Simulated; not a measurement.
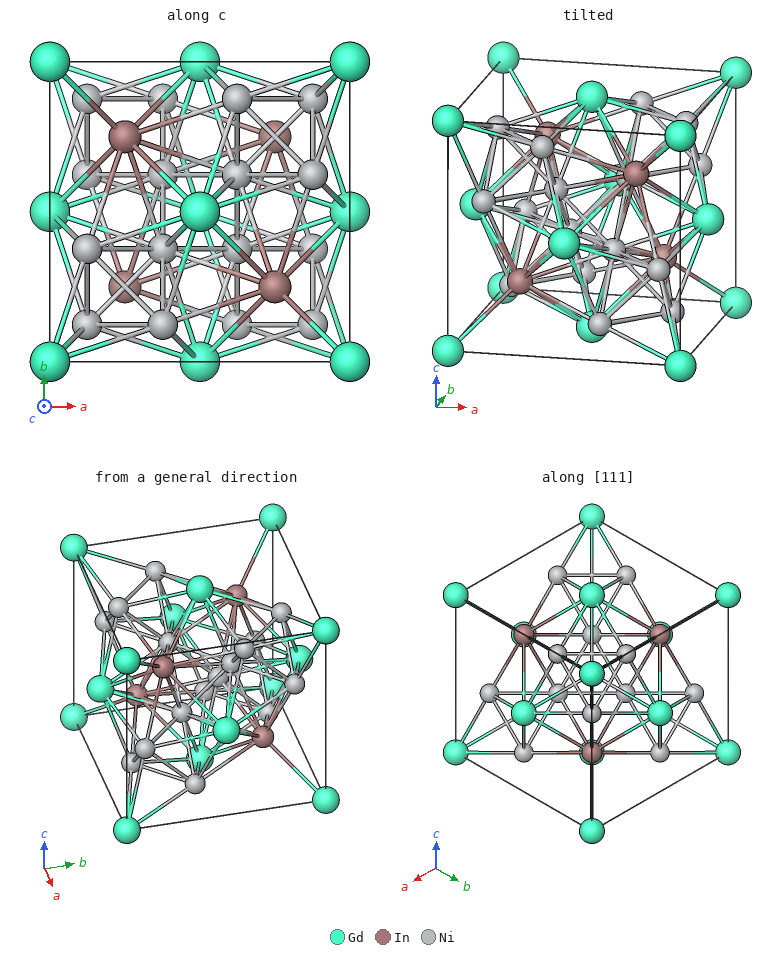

Drawn in the ball-and-stick manner and seen along the c axis, slightly off an axis, from a general direction and along [111]. The conventional unit cell is drawn as a box.

Pairs joined by sticks: Gd–In up to 3.34 Å, Gd–Ni up to 3.27 Å, In–Ni up to 3.25 Å, Ni–Ni up to 2.76 Å (cut-off distances).

What ratio of elements does the structure have?

GdInNi$_{4}$. The cell holds 4 Gd, 4 In, 16 Ni, counting shared atoms by their share.

Identify the Bravais lattice.

Face-centred cubic.

What lies around Ni?

Six Ni, three Gd and three In.

What kind of network do the bonds form?

The bonds build a three-dimensional framework.

The model was built from a structure based on an entry of the Materials Project, with elements exchanged, so it need not be a known form of the compound. Earlier steps of the study, as a rule a relaxation of our own, may have changed the cell and positions, so they can lie some per cent off the listed ones. A calculation with the program used it as input.

At this level of theory the run's own cell isn't at rest (stretched, at -4 GPa), so its distances can differ from those at equilibrium, the more so the softer the solid.

The PBEsol single point behind this (6 atoms in its input) took 3.1 s on 8 threads of Arm Neoverse V2, with a peak memory of 0.59 GiB. The command was `dft run input.yaml --threads 8 --pin off --max-ram 14336MiB --backend cpu --events-out ev --progress --plain --runs-dir out`. The host was shared with other jobs. The program was a development build.
